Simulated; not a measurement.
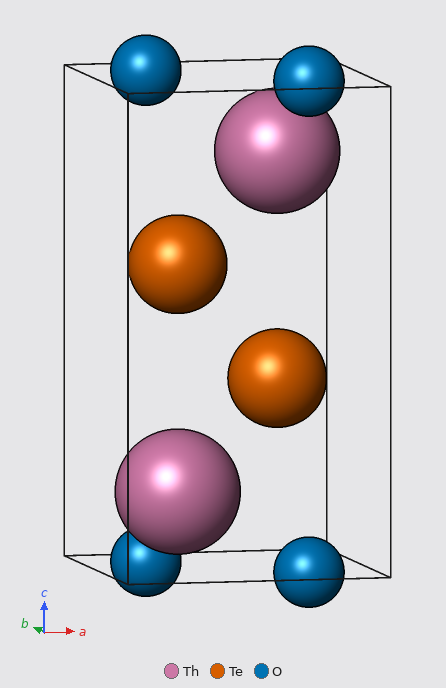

The figure gives a spheres-only picture of the atoms, viewed slightly off an axis. The simulation cell is drawn as a box.

```
CELL_PARAMETERS angstrom
4.13149 0.00000 0.00000
0.00000 4.13149 0.00000
0.00000 0.00000 7.55484
ATOMIC_POSITIONS crystal
Th 0.25000 0.25000 0.17116
Th 0.75000 0.75000 0.82884
Te 0.25000 0.25000 0.63421
Te 0.75000 0.75000 0.36579
O 0.75000 0.25000 0.00000
O 0.25000 0.75000 0.00000
```

The calculation used DFT, PAW plane waves, PBEsol, with an energy cutoff of 420 eV, the zone sampled with 8×8×5 points, Fermi-Dirac smearing of 0.1 eV, no spin polarisation.

> Predict the Bader charges.

Th +2.28 e; Te -0.94 e; O -1.33 e.

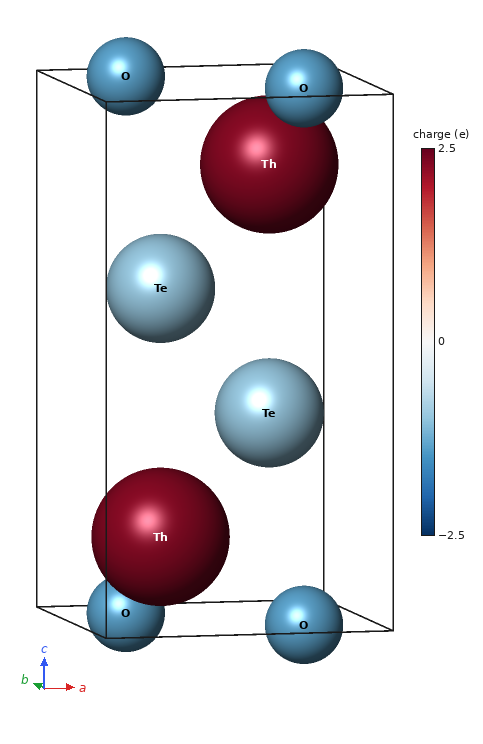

The atoms coloured by those charges.

The geometry is that of a measured structure from the Crystallography Open Database, scaled to 101.0 % of the listed volume, without relaxation. It went into a calculation with the program.

Run time: the run behind this (6 atoms in its input) took 41 s of wall time on one thread (processor not recorded). The program was a development build.
